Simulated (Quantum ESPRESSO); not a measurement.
Electronic-structure run of PbO (part 2 of 3)

The same run, continued: PbO (P4/nmm, 4 atoms in the cell); Kohn-Sham DFT of a periodic cell, r2SCAN, SG15 PBE 1.2, no spin polarisation (Quantum ESPRESSO 7.5); cutoff 1197.3 eV, 6×6×5 k-mesh, fermi-dirac of 0.05 eV. The structure derives from an entry of the Crystallography Open Database.

Geometry of the input (Å; fractional positions):
```
3.9900  0.0000  0.0000
0.0000  3.9900  0.0000
0.0000  0.0000  5.0100
Pb 0.5000  0.0000  0.7600
Pb 0.0000  0.5000  0.2400
O  0.5000  0.5000  0.0000
O  0.0000  0.0000  0.0000
```

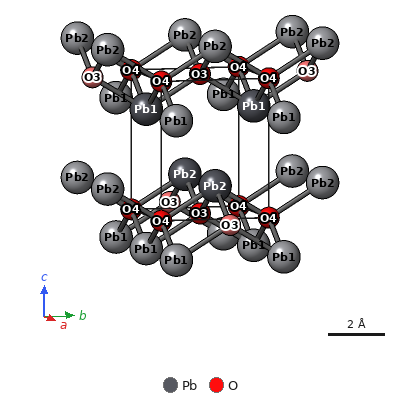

Figure 1. The input geometry (ball-and-stick view of the cell of the calculation, seen slightly off an axis; neighbours outside the cell are drawn fainter; atoms are numbered from 1 in the order of the input). An atom can appear more than once, as a periodic image.

**The program's output, continued**
```
     iteration #  9     ecut=    88.00 Ry     beta= 0.50
     Davidson diagonalization with overlap
     ethr =  1.84E-07,  avg # of iterations =  1.0

     total energy              =    -288.43766155 Ry
     estimated scf accuracy    <       0.00001325 Ry

     iteration # 10     ecut=    88.00 Ry     beta= 0.50
     Davidson diagonalization with overlap
     ethr =  3.31E-08,  avg # of iterations =  1.0

     total energy              =    -288.43766088 Ry
     estimated scf accuracy    <       0.00000552 Ry

     iteration # 11     ecut=    88.00 Ry     beta= 0.50
     Davidson diagonalization with overlap
     ethr =  1.38E-08,  avg # of iterations =  1.0

     total energy              =    -288.43766112 Ry
     estimated scf accuracy    <       0.00000008 Ry

     iteration # 12     ecut=    88.00 Ry     beta= 0.50
     Davidson diagonalization with overlap
     ethr =  2.10E-10,  avg # of iterations =  2.0

     total energy              =    -288.43766113 Ry
     estimated scf accuracy    <       0.00000006 Ry

     iteration # 13     ecut=    88.00 Ry     beta= 0.50
     Davidson diagonalization with overlap
     ethr =  1.54E-10,  avg # of iterations =  1.0

     End of self-consistent calculation

          k = 0.0000 0.0000 0.0000 (  7469 PWs)   bands (ev):

   -10.2815  -9.4735  -6.6556  -6.6556  -6.5985  -6.5624  -6.4716  -6.4276
    -6.4063  -6.4063  -6.3660  -5.4393   1.5577   1.9304   4.9369   4.9369
     7.5095   7.5479   7.5479   8.9958  11.6743  14.9482  15.0594  15.0594
    15.9964  15.9964  17.0952  17.9762

          k = 0.0000 0.0000 0.1690 (  7488 PWs)   bands (ev):

   -10.2733  -9.4694  -6.6378  -6.6378  -6.5812  -6.5764  -6.4624  -6.4351
    -6.4279  -6.4279  -6.3754  -5.4303   0.7144   2.9985   4.9964   4.9964
     7.4977   7.5378   7.5378   8.7960  11.4223  14.1768  14.1768  14.4928
    17.0130  17.0130  17.2819  18.2021

          k = 0.0000 0.0000 0.3380 (  7548 PWs)   bands (ev):

   -10.2600  -9.4628  -6.5989  -6.5968  -6.5968  -6.5464  -6.4751  -6.4751
    -6.4538  -6.4401  -6.3978  -5.4163   0.1540   4.0214   5.0974   5.0974
     7.4789   7.5183   7.5183   8.2904  11.2578  13.4573  13.4573  13.6323
    17.9638  17.9638  18.4892  18.6314

          k = 0.0000 0.1768 0.0000 (  7487 PWs)   bands (ev):

   -10.2096  -9.5107  -6.6402  -6.6389  -6.5760  -6.5458  -6.4799  -6.4351
    -6.4148  -6.3796  -6.3542  -5.4857   1.4496   1.9365   5.0355   5.1056
     6.9687   7.3644   7.4656   8.9567  12.3710  13.5704  15.1978  15.2267
    15.6404  16.1038  17.4132  19.4423

          k = 0.0000 0.1768 0.1690 (  7506 PWs)   bands (ev):

   -10.2036  -9.5080  -6.6305  -6.6226  -6.5619  -6.5554  -6.4799  -6.4440
    -6.4338  -6.3731  -6.3665  -5.4783   0.7854   2.7240   5.0534   5.1577
     7.0139   7.3552   7.4963   8.7939  12.1192  12.8481  14.4010  15.6138
    16.0087  16.9779  17.7753  19.4727

          k = 0.0000 0.1768 0.3380 (  7510 PWs)   bands (ev):

   -10.1939  -9.5035  -6.6050  -6.5902  -6.5732  -6.5278  -6.5160  -6.4730
    -6.4163  -6.3862  -6.3847  -5.4668   0.2887   3.4890   4.9870   5.2458
     7.1257   7.3376   7.7061   8.3451  11.8723  12.0727  13.7356  15.2713
    17.1010  17.7566  18.6895  19.7092

          k = 0.0000 0.1768-0.3380 (  7510 PWs)   bands (ev):

   -10.1939  -9.5035  -6.6050  -6.5902  -6.5732  -6.5278  -6.5160  -6.4730
    -6.4163  -6.3862  -6.3847  -5.4668   0.2887   3.4890   4.9870   5.2458
     7.1257   7.3376   7.7061   8.3451  11.8723  12.0727  13.7356  15.2713
    17.1010  17.7566  18.6895  19.7092

          k = 0.0000 0.1768-0.1690 (  7506 PWs)   bands (ev):

   -10.2036  -9.5080  -6.6305  -6.6226  -6.5619  -6.5554  -6.4799  -6.4440
    -6.4338  -6.3731  -6.3665  -5.4783   0.7854   2.7240   5.0534   5.1577
     7.0139   7.3552   7.4963   8.7939  12.1192  12.8481  14.4010  15.6138
    16.0087  16.9779  17.7753  19.4727

          k = 0.0000 0.3537 0.0000 (  7506 PWs)   bands (ev):

   -10.0274  -9.6254  -6.5994  -6.5970  -6.5249  -6.5144  -6.5047  -6.4334
    -6.4311  -6.4092  -6.2052  -5.6545   1.3286   1.7993   5.3969   5.5694
     6.5062   6.8706   7.0774   8.3994  12.6756  12.9863  15.1049  15.5781
    16.2422  16.2467  17.8830  20.4920

          k = 0.0000 0.3537 0.1690 (  7513 PWs)   bands (ev):

   -10.0260  -9.6256  -6.6097  -6.5854  -6.5291  -6.5276  -6.5010  -6.4337
    -6.4256  -6.3821  -6.2090  -5.6503   1.0017   2.1080   5.2302   5.6027
     6.5473   6.8674   7.2642   8.3756  12.3062  12.9482  15.0332  15.3968
    16.3963  16.6739  18.3769  20.6049

          k = 0.0000 0.3537 0.3380 (  7520 PWs)   bands (ev):

   -10.0239  -9.6260  -6.6155  -6.5705  -6.5662  -6.5350  -6.4719  -6.4434
    -6.3901  -6.3699  -6.2142  -5.6439   0.6874   2.4119   4.9860   5.6587
     6.4894   6.8607   7.7777   8.2320  11.8241  12.8031  14.5348  16.1632
    16.5375  16.9661  18.8489  20.2951

          k = 0.0000 0.3537-0.3380 (  7520 PWs)   bands (ev):

   -10.0239  -9.6260  -6.6155  -6.5705  -6.5662  -6.5350  -6.4719  -6.4434
    -6.3901  -6.3699  -6.2142  -5.6439   0.6874   2.4119   4.9860   5.6587
     6.4894   6.8607   7.7777   8.2320  11.8241  12.8031  14.5348  16.1632
    16.5375  16.9661  18.8489  20.2951

          k = 0.0000 0.3537-0.1690 (  7513 PWs)   bands (ev):

   -10.0260  -9.6256  -6.6097  -6.5854  -6.5291  -6.5276  -6.5010  -6.4337
    -6.4256  -6.3821  -6.2090  -5.6503   1.0017   2.1080   5.2302   5.6027
     6.5473   6.8674   7.2642   8.3756  12.3062  12.9482  15.0332  15.3968
    16.3963  16.6739  18.3769  20.6049

          k = 0.0000-0.5305 0.0000 (  7482 PWs)   bands (ev):

    -9.8102  -9.8098  -6.5512  -6.5507  -6.5480  -6.5478  -6.4509  -6.4505
    -6.4317  -6.4317  -5.9371  -5.9370   1.4804   1.4804   5.9982   5.9994
     6.2123   6.2125   7.4241   7.4244  12.7060  12.7066  16.0401  16.0403
    16.0667  16.0670  18.8635  18.8637

          k = 0.0000-0.5305 0.1690 (  7518 PWs)   bands (ev):

    -9.8116  -9.8113  -6.5754  -6.5753  -6.5483  -6.5478  -6.4404  -6.4399
    -6.4040  -6.4040  -5.9364  -5.9363   1.4468   1.4469   5.7936   5.7945
     6.2243   6.2244   7.6795   7.6801  12.6127  12.6133  15.9122  15.9124
    16.1947  16.1950  19.2608  19.2611

          k = 0.0000-0.5305 0.3380 (  7508 PWs)   bands (ev):

    -9.8140  -9.8136  -6.6068  -6.6067  -6.5435  -6.5430  -6.4232  -6.4227
    -6.3722  -6.3722  -5.9350  -5.9349   1.3919   1.3920   5.5553   5.5559
     6.2437   6.2439   7.9949   7.9959  12.4713  12.4718  15.7194  15.7196
    16.6101  16.6104  19.2982  19.2985

          k = 0.1768 0.0000 0.0000 (  7487 PWs)   bands (ev):

   -10.2096  -9.5107  -6.6402  -6.6389  -6.5760  -6.5458  -6.4799  -6.4351
    -6.4148  -6.3796  -6.3542  -5.4857   1.4496   1.9365   5.0355   5.1056
     6.9687   7.3644   7.4656   8.9567  12.3710  13.5704  15.1978  15.2267
    15.6404  16.1038  17.4132  19.4422

          k = 0.1768 0.0000 0.1690 (  7506 PWs)   bands (ev):

   -10.2036  -9.5080  -6.6305  -6.6226  -6.5619  -6.5554  -6.4799  -6.4440
    -6.4338  -6.3731  -6.3665  -5.4783   0.7854   2.7240   5.0534   5.1577
     7.0139   7.3552   7.4963   8.7939  12.1192  12.8481  14.4010  15.6138
    16.0087  16.9779  17.7753  19.4727

          k = 0.1768 0.0000 0.3380 (  7510 PWs)   bands (ev):

   -10.1939  -9.5035  -6.6050  -6.5902  -6.5732  -6.5278  -6.5160  -6.4730
    -6.4163  -6.3862  -6.3847  -5.4668   0.2887   3.4890   4.9870   5.2458
     7.1257   7.3376   7.7061   8.3451  11.8723  12.0727  13.7356  15.2713
    17.1010  17.7566  18.6895  19.7092

          k = 0.1768 0.0000-0.3380 (  7510 PWs)   bands (ev):

   -10.1939  -9.5035  -6.6050  -6.5902  -6.5732  -6.5278  -6.5160  -6.4730
    -6.4163  -6.3862  -6.3847  -5.4668   0.2887   3.4890   4.9870   5.2458
     7.1257   7.3376   7.7061   8.3451  11.8723  12.0727  13.7356  15.2713
    17.1010  17.7566  18.6895  19.7092

          k = 0.1768 0.0000-0.1690 (  7506 PWs)   bands (ev):

   -10.2036  -9.5080  -6.6305  -6.6226  -6.5619  -6.5554  -6.4799  -6.4440
    -6.4338  -6.3731  -6.3665  -5.4783   0.7854   2.7240   5.0534   5.1577
     7.0139   7.3552   7.4963   8.7939  12.1192  12.8481  14.4010  15.6138
    16.0087  16.9779  17.7753  19.4727

          k = 0.1768 0.1768 0.0000 (  7502 PWs)   bands (ev):

   -10.1449  -9.5409  -6.6443  -6.5999  -6.5561  -6.5324  -6.4866  -6.4374
    -6.3970  -6.3910  -6.3281  -5.5236   1.3144   1.8910   4.9206   5.5393
     6.6188   6.8874   7.8297   8.8534  12.7867  13.5310  14.0368  14.5586
    16.1906  16.4327  18.4354  20.0521

          k = 0.1768 0.1768 0.1690 (  7493 PWs)   bands (ev):

   -10.1407  -9.5390  -6.6267  -6.6019  -6.5462  -6.5401  -6.4758  -6.4508
    -6.4193  -6.3957  -6.3148  -5.5153   0.8128   2.4580   4.8274   5.6007
     6.8223   6.8795   7.8323   8.6781  12.5891  12.8307  13.4393  15.6696
    16.5890  16.6123  18.4750  20.1127

          k = 0.1768 0.1768 0.3380 (  7527 PWs)   bands (ev):

   -10.1339  -9.5360  -6.6041  -6.5849  -6.5544  -6.5203  -6.4881  -6.4666
    -6.4568  -6.3928  -6.3001  -5.5023   0.3879   3.0498   4.6129   5.7159
     6.7021   7.4532   7.8367   8.2744  11.8815  12.3992  13.2895  16.1591
    16.8943  16.9690  19.4924  20.1089

          k = 0.1768 0.1768-0.3380 (  7527 PWs)   bands (ev):

   -10.1339  -9.5360  -6.6041  -6.5849  -6.5544  -6.5203  -6.4881  -6.4666
    -6.4568  -6.3928  -6.3001  -5.5023   0.3879   3.0498   4.6129   5.7159
     6.7021   7.4532   7.8367   8.2744  11.8815  12.3992  13.2895  16.1591
    16.8943  16.9690  19.4924  20.1089

          k = 0.1768 0.1768-0.1690 (  7493 PWs)   bands (ev):

   -10.1407  -9.5390  -6.6267  -6.6019  -6.5462  -6.5401  -6.4758  -6.4508
    -6.4193  -6.3957  -6.3148  -5.5153   0.8128   2.4580   4.8274   5.6007
     6.8223   6.8795   7.8323   8.6781  12.5891  12.8307  13.4393  15.6696
    16.5890  16.6123  18.4750  20.1127

          k = 0.1768 0.3537 0.0000 (  7507 PWs)   bands (ev):

    -9.9830  -9.6363  -6.6051  -6.5574  -6.5161  -6.5066  -6.4981  -6.4266
    -6.4122  -6.4062  -6.1885  -5.6703   1.1387   1.6374   5.1661   6.1754
     6.3459   6.4452   7.7106   8.3082  12.5144  12.7677  14.5201  14.7298
    16.6622  16.7848  18.7671  18.9692

          k = 0.1768 0.3537 0.1690 (  7499 PWs)   bands (ev):

    -9.9824  -9.6365  -6.5974  -6.5725  -6.5199  -6.5045  -6.4908  -6.4441
    -6.4123  -6.3919  -6.1717  -5.6595   0.9170   1.8584   4.8773   6.1066
     6.3575   6.8566   7.7098   8.2193  12.3068  12.8749  13.8920  15.3864
    16.4743  17.1444  18.8580  19.4923

          k = 0.1768 0.3537 0.3380 (  7516 PWs)   bands (ev):

    -9.9814  -9.6368  -6.6023  -6.5692  -6.5345  -6.5056  -6.4757  -6.4490
    -6.4184  -6.3877  -6.1428  -5.6427   0.6788   2.1129   4.5466   6.0052
     6.3535   7.4111   7.7180   8.0567  11.9470  13.0674  13.6460  15.8040
    16.2401  17.0385  19.9167  20.2148

          k = 0.1768 0.3537-0.3380 (  7516 PWs)   bands (ev):

    -9.9814  -9.6368  -6.6023  -6.5692  -6.5345  -6.5056  -6.4757  -6.4490
    -6.4184  -6.3877  -6.1428  -5.6427   0.6788   2.1129   4.5466   6.0052
     6.3535   7.4111   7.7180   8.0567  11.9470  13.0674  13.6460  15.8040
    16.2401  17.0385  19.9167  20.2148

          k = 0.1768 0.3537-0.1690 (  7499 PWs)   bands (ev):

    -9.9824  -9.6365  -6.5974  -6.5725  -6.5199  -6.5045  -6.4908  -6.4441
    -6.4123  -6.3919  -6.1717  -5.6595   0.9170   1.8584   4.8773   6.1066
     6.3575   6.8566   7.7098   8.2193  12.3068  12.8749  13.8920  15.3864
    16.4743  17.1444  18.8580  19.4923

          k = 0.1768-0.5305 0.0000 (  7486 PWs)   bands (ev):

    -9.7938  -9.7934  -6.5506  -6.5502  -6.5278  -6.5277  -6.4395  -6.4393
    -6.4173  -6.4172  -5.9313  -5.9312   1.2624   1.2624   5.7116   5.7125
     6.6720   6.6722   7.5565   7.5567  12.3658  12.3661  15.0401  15.0403
    16.8441  16.8444  18.7046  18.7047

          k = 0.1768-0.5305 0.1690 (  7504 PWs)   bands (ev):

    -9.7951  -9.7947  -6.5688  -6.5686  -6.5188  -6.5185  -6.4500  -6.4497
    -6.3972  -6.3971  -5.9170  -5.9169   1.2528   1.2528   5.4255   5.4262
     6.8621   6.8623   7.6433   7.6438  12.4202  12.4205  14.8748  14.8750
    16.9219  16.9221  19.0822  19.0822

          k = 0.1768-0.5305 0.3380 (  7504 PWs)   bands (ev):

    -9.7972  -9.7968  -6.5894  -6.5893  -6.5219  -6.5214  -6.4308  -6.4303
    -6.3921  -6.3921  -5.8937  -5.8935   1.2360   1.2361   5.1154   5.1160
     6.9980   6.9980   7.7824   7.7833  12.5953  12.5957  14.6766  14.6768
    16.7150  16.7151  20.1360  20.1360

          k = 0.1768-0.5305-0.3380 (  7504 PWs)   bands (ev):

    -9.7972  -9.7968  -6.5894  -6.5893  -6.5219  -6.5214  -6.4308  -6.4303
    -6.3921  -6.3921  -5.8937  -5.8935   1.2360   1.2361   5.1154   5.1160
     6.9980   6.9980   7.7824   7.7833  12.5953  12.5957  14.6766  14.6768
    16.7150  16.7151  20.1360  20.1360

          k = 0.1768-0.5305-0.1690 (  7504 PWs)   bands (ev):

    -9.7951  -9.7947  -6.5688  -6.5686  -6.5188  -6.5185  -6.4500  -6.4497
    -6.3972  -6.3971  -5.9170  -5.9169   1.2528   1.2528   5.4255   5.4262
     6.8621   6.8623   7.6433   7.6438  12.4202  12.4205  14.8748  14.8750
    16.9219  16.9221  19.0822  19.0822

          k = 0.1768-0.3537 0.0000 (  7507 PWs)   bands (ev):

    -9.9830  -9.6363  -6.6051  -6.5574  -6.5161  -6.5066  -6.4981  -6.4266
    -6.4122  -6.4062  -6.1885  -5.6703   1.1387   1.6374   5.1661   6.1754
     6.3459   6.4452   7.7106   8.3082  12.5144  12.7677  14.5201  14.7298
    16.6622  16.7848  18.7671  18.9692

          k = 0.1768-0.3537 0.1690 (  7499 PWs)   bands (ev):

    -9.9824  -9.6365  -6.5974  -6.5725  -6.5199  -6.5045  -6.4908  -6.4441
    -6.4123  -6.3919  -6.1717  -5.6595   0.9170   1.8584   4.8773   6.1066
     6.3575   6.8566   7.7098   8.2193  12.3068  12.8749  13.8920  15.3864
    16.4743  17.1444  18.8580  19.4923

          k = 0.1768-0.3537 0.3380 (  7516 PWs)   bands (ev):

    -9.9814  -9.6368  -6.6023  -6.5692  -6.5345  -6.5056  -6.4757  -6.4490
    -6.4184  -6.3877  -6.1428  -5.6427   0.6788   2.1129   4.5466   6.0052
     6.3535   7.4111   7.7180   8.0567  11.9470  13.0674  13.6460  15.8040
    16.2401  17.0385  19.9167  20.2148

          k = 0.1768-0.3537-0.3380 (  7516 PWs)   bands (ev):

    -9.9814  -9.6368  -6.6023  -6.5692  -6.5345  -6.5056  -6.4757  -6.4490
    -6.4184  -6.3877  -6.1428  -5.6427   0.6788   2.1129   4.5466   6.0052
     6.3535   7.4111   7.7180   8.0567  11.9470  13.0674  13.6460  15.8040
    16.2401  17.0385  19.9167  20.2148

          k = 0.1768-0.3537-0.1690 (  7499 PWs)   bands (ev):

    -9.9824  -9.6365  -6.5974  -6.5725  -6.5199  -6.5045  -6.4908  -6.4441
    -6.4123  -6.3919  -6.1717  -5.6595   0.9170   1.8584   4.8773   6.1066
     6.3575   6.8566   7.7098   8.2193  12.3068  12.8749  13.8920  15.3864
    16.4743  17.1444  18.8580  19.4923

          k = 0.1768-0.1768 0.0000 (  7502 PWs)   bands (ev):

   -10.1449  -9.5409  -6.6443  -6.5999  -6.5561  -6.5324  -6.4866  -6.4374
    -6.3970  -6.3910  -6.3281  -5.5236   1.3144   1.8910   4.9206   5.5393
     6.6188   6.8874   7.8297   8.8534  12.7867  13.5310  14.0368  14.5586
    16.1906  16.4327  18.4354  20.0521

          k = 0.1768-0.1768 0.1690 (  7493 PWs)   bands (ev):

   -10.1407  -9.5390  -6.6267  -6.6019  -6.5462  -6.5401  -6.4758  -6.4508
    -6.4193  -6.3957  -6.3148  -5.5153   0.8128   2.4580   4.8274   5.6007
     6.8223   6.8795   7.8323   8.6781  12.5891  12.8307  13.4393  15.6696
    16.5890  16.6123  18.4750  20.1128

          k = 0.1768-0.1768 0.3380 (  7527 PWs)   bands (ev):

   -10.1339  -9.5360  -6.6041  -6.5849  -6.5544  -6.5203  -6.4881  -6.4666
    -6.4568  -6.3928  -6.3001  -5.5023   0.3879   3.0498   4.6129   5.7159
     6.7021   7.4532   7.8367   8.2744  11.8815  12.3992  13.2895  16.1591
    16.8943  16.9690  19.4924  20.1089

          k = 0.1768-0.1768-0.3380 (  7527 PWs)   bands (ev):

   -10.1339  -9.5360  -6.6041  -6.5849  -6.5544  -6.5203  -6.4881  -6.4666
    -6.4568  -6.3928  -6.3001  -5.5023   0.3879   3.0498   4.6129   5.7159
     6.7021   7.4532   7.8367   8.2744  11.8815  12.3992  13.2895  16.1591
    16.8943  16.9690  19.4924  20.1089

          k = 0.1768-0.1768-0.1690 (  7493 PWs)   bands (ev):

   -10.1407  -9.5390  -6.6267  -6.6019  -6.5462  -6.5401  -6.4758  -6.4508
    -6.4193  -6.3957  -6.3148  -5.5153   0.8128   2.4580   4.8274   5.6007
     6.8223   6.8795   7.8323   8.6781  12.5891  12.8307  13.4393  15.6696
    16.5890  16.6123  18.4750  20.1127

          k = 0.3537 0.0000 0.0000 (  7506 PWs)   bands (ev):

   -10.0274  -9.6254  -6.5994  -6.5970  -6.5249  -6.5144  -6.5047  -6.4334
    -6.4311  -6.4092  -6.2052  -5.6545   1.3286   1.7993   5.3969   5.5694
     6.5062   6.8706   7.0774   8.3994  12.6756  12.9863  15.1049  15.5781
    16.2422  16.2467  17.8830  20.4920

          k = 0.3537 0.0000 0.1690 (  7513 PWs)   bands (ev):

   -10.0260  -9.6256  -6.6097  -6.5854  -6.5291  -6.5276  -6.5010  -6.4337
    -6.4256  -6.3821  -6.2090  -5.6503   1.0017   2.1080   5.2302   5.6027
     6.5473   6.8674   7.2642   8.3756  12.3062  12.9482  15.0332  15.3968
    16.3963  16.6739  18.3769  20.6049

          k = 0.3537 0.0000 0.3380 (  7520 PWs)   bands (ev):

   -10.0239  -9.6260  -6.6155  -6.5705  -6.5662  -6.5350  -6.4719  -6.4434
    -6.3901  -6.3699  -6.2142  -5.6439   0.6874   2.4119   4.9860   5.6587
     6.4894   6.8607   7.7777   8.2320  11.8241  12.8031  14.5348  16.1632
    16.5375  16.9661  18.8489  20.2951

          k = 0.3537 0.0000-0.3380 (  7520 PWs)   bands (ev):

   -10.0239  -9.6260  -6.6155  -6.5705  -6.5662  -6.5350  -6.4719  -6.4434
    -6.3901  -6.3699  -6.2142  -5.6439   0.6874   2.4119   4.9860   5.6587
     6.4894   6.8607   7.7777   8.2320  11.8241  12.8031  14.5348  16.1632
    16.5375  16.9661  18.8489  20.2951

          k = 0.3537 0.0000-0.1690 (  7513 PWs)   bands (ev):

   -10.0260  -9.6256  -6.6097  -6.5854  -6.5291  -6.5276  -6.5010  -6.4337
    -6.4256  -6.3821  -6.2090  -5.6503   1.0017   2.1080   5.2302   5.6027
     6.5473   6.8674   7.2642   8.3756  12.3062  12.9482  15.0332  15.3968
    16.3963  16.6739  18.3769  20.6049

          k = 0.3537 0.1768 0.0000 (  7507 PWs)   bands (ev):
```

Time and hardware: the r2SCAN band structure behind this (4 atoms in its input) took 5.5 min on 4 MPI ranks of Intel Xeon Platinum 8375C (Ice Lake). The host was shared with other jobs, which can slow a run.
